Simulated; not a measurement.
Input file:

```
crystal:
  lattice:
    - [0.0, 2.1316875585, 2.1316875585]
    - [2.1316875585, 0.0, 2.1316875585]
    - [2.1316875585, 2.1316875585, 0.0]
  atoms:
    - { symbol: W, position: [0.0, 0.0, 0.0] }
    - { symbol: "N", position: [0.5, 0.5, 0.5] }
basis:
  ecutwfc: 420
kpoints:
  mp_grid: { grid: [16, 16, 16] }
hamiltonian:
  xc: pbe
scf:
  occupations: { method: gaussian, width: 0.1 }
output:
  forces: true
  stress: true
  eigenvalues: true
  write_density: true
  write_potential: true
  elf: true
  volumetric_format: npy
```

Launched as:

```sh
dft run input.yaml --threads 1 --pin off --max-ram 2560MiB --backend cpu --events-out ev --progress --plain --runs-dir out
```

Below, planes, directions and counts refer to the conventional cell (a = 4.26 Å, b = 4.26 Å, c = 4.26 Å, α = 90.00°, β = 90.00°, γ = 90.00°).

Space group Fm-3m; changed on purpose from its base cell (volume × 0.94); computed pressure about 25 GPa in this cell; computed without spin polarisation.

All numbers below come from DFT PBE, scalar-relativistic, plane waves, PAW.

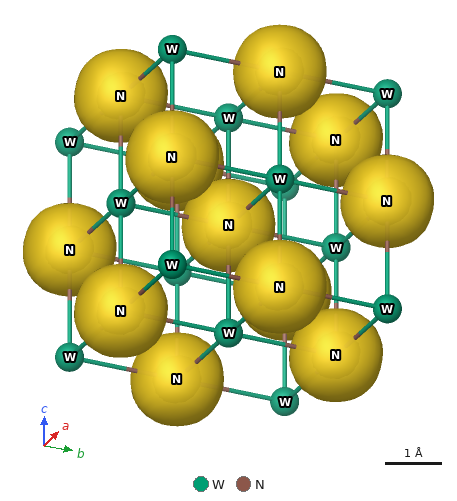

WN. Isosurface of the ELF at 0.65 (yellow), seen at an oblique angle. Only the valence region is drawn (cores and ρ < 0.01 e/Å³ removed). Sticks mark near contacts.

Q: Describe the localisation domains.

A: The ELF exceeds this value in four regions wrapped around N (the valence shell of each), counted in one cell of 8 atoms. Any copies at cell faces, edges or corners count once. Along the contacts the grid gives the following. W–N (2.13 Å): the ELF peaks at about 0.80 in the valence shell of N, 0.6 Å from its nucleus, and is about 0.20 at the midpoint.

Q: Does the calculation give a band gap?

A: It has no gap at the Fermi level in this calculation; for some compounds with open d or f shells that is a failure of the functional, or of the magnetic order tried, and not a property.

Run time: the PBE single point behind this (2 atoms in its input) took 3.6 s (wall time) on one thread of Arm Neoverse V1. The host was shared with other jobs. The program was a development build.
